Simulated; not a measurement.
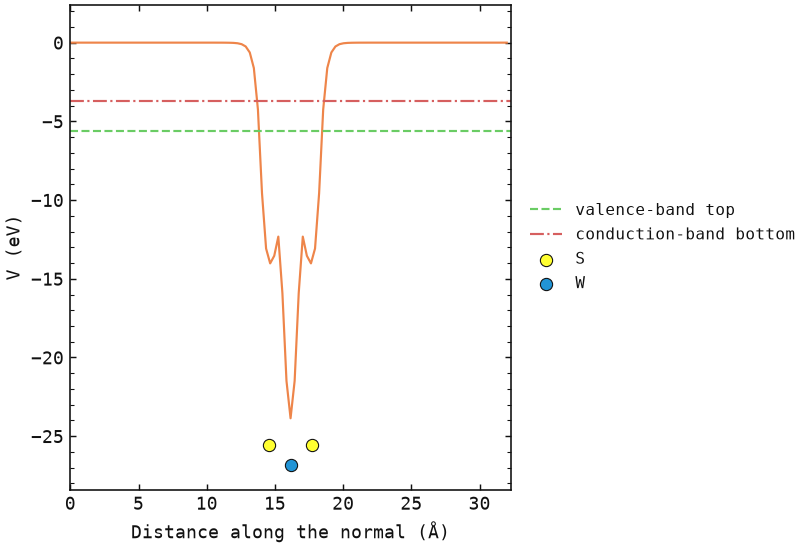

Plane-averaged electrostatic potential energy of an electron across the slab; circles at the bottom mark the heights of the atoms (positions after relaxation). System: WS2 (slab), 3 atoms in the cell, strain along y −0.020, atoms relaxed. Computed with an electronic-structure code: DFT PBE+D3(BJ), scalar-relativistic, plane waves, PAW, no spin polarisation, 12×12×1 k mesh, 420 eV cutoff, Gaussian smearing of 0.02 eV.

From the vacuum level at the right face the ionisation potential is 5.64 eV and the electron affinity 3.71 eV; the left face gives the same. The slab's gap, their difference before rounding, is 1.93 eV. The two vacuum levels agree, so the slab has no net dipole along its normal. The outermost atoms are 3.2 Å apart, which leaves 29.1 Å of vacuum in a cell 32.3 Å high.

Spin-orbit coupling is left out, which matters for W.

Time and hardware: the PBE+D3(BJ) relaxation behind this (3 atoms in its input) took 62 s of wall time on one thread of AMD EPYC 7R43 (Zen 3), with a peak memory of 0.62 GiB. The host was shared with other jobs. The program was a development build.
